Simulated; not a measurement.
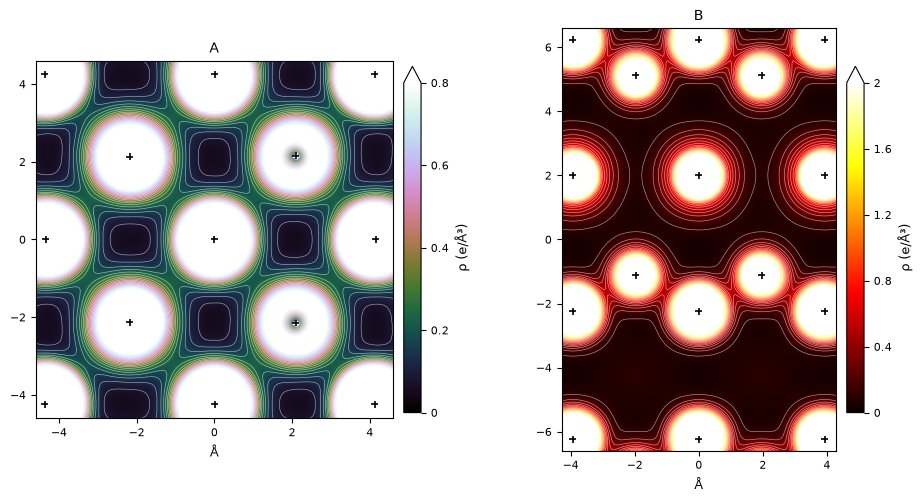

The valence electron density of 2 systems, each on a plane through atoms (crosses mark nuclei in the plane).

Method: DFT PBEsol+U, scalar-relativistic, plane waves, PAW.

System 1: EuPb7Se4S4, the (110) plane of the calculation cell. Hubbard U of 6 eV on Eu f only; spin-polarised.

```yaml
crystal:
  lattice:
    - [-8.49512, 0.00007, 0.00007]
    - [-4.24750, -7.35357, 0.00071]
    - [-4.24760, -2.45181, 6.93658]
  atoms:
    - { symbol: Pb, position: [0.74883, 0.74612, 0.25822] }
    - { symbol: Pb, position: [0.24808, 0.74574, 0.25970] }
    - { symbol: Pb, position: [0.74831, 0.24548, 0.25966] }
    - { symbol: Pb, position: [0.24810, 0.24538, 0.25972] }
    - { symbol: Eu, position: [0.25595, 0.25308, 0.73698] }
    - { symbol: Pb, position: [0.75454, 0.25142, 0.74087] }
    - { symbol: Pb, position: [0.25413, 0.75202, 0.74075] }
    - { symbol: Pb, position: [0.75460, 0.75200, 0.74090] }
    - { symbol: S, position: [0.00170, 0.99889, 0.49988] }
    - { symbol: S, position: [0.49867, 0.00230, 0.50181] }
    - { symbol: S, position: [0.00509, 0.49619, 0.50177] }
    - { symbol: S, position: [0.49867, 0.49621, 0.50168] }
    - { symbol: Se, position: [0.50169, 0.49897, 0.99967] }
    - { symbol: Se, position: [0.00191, 0.49856, 0.99915] }
    - { symbol: Se, position: [0.50133, 0.99937, 0.99913] }
    - { symbol: Se, position: [0.00193, 0.99940, 0.99901] }
```

System 2: Gd2TeO2, the (100) plane of the conventional cell. Space group I4/mmm; a generated structure, not necessarily the stable one; Hubbard U of 6 eV on Gd f only; spin-polarised.

```xyz
10
Lattice="3.9338 0.0000 0.0000 0.0000 3.9338 0.0000 0.0000 0.0000 12.4836" Properties=species:S:1:pos:R:3 pbc="T T T"
Gd    0.0000    0.0000    4.2409
Gd    1.9669    1.9669   10.4827
Gd    1.9669    1.9669    2.0009
Gd    0.0000    0.0000    8.2427
O     0.0000    1.9669    3.1209
O     1.9669    0.0000    9.3627
O     1.9669    0.0000    3.1209
O     0.0000    1.9669    9.3627
Te    0.0000    0.0000    0.0000
Te    1.9669    1.9669    6.2418
```

Question: Which map belongs to which system?

Answer: Panel A is system 1, EuPb7Se4S4: the plane holds Pb, Eu, S and Se. Eu–S (2.92 Å): the density is about 0.22 e/Å³ at the midpoint. Panel B is system 2, Gd2TeO2: the plane holds Gd, O and Te. Gd–O (2.26 Å): ρ is about 0.54 e/Å³ halfway.

Cost: of two timed runs behind this (PBEsol+U cell relaxation; inputs of 5 to 16 atoms), the shorter took 59 s of wall time and the longer 3.9 min, on 8 threads of Arm Neoverse V1 or Arm Neoverse V2. Launch command: `dft run input.yaml --threads 8 --pin off --max-ram 14336MiB --backend cpu --events-out ev --progress --plain --runs-dir out`. The hosts were shared with other jobs. The program was a development build.
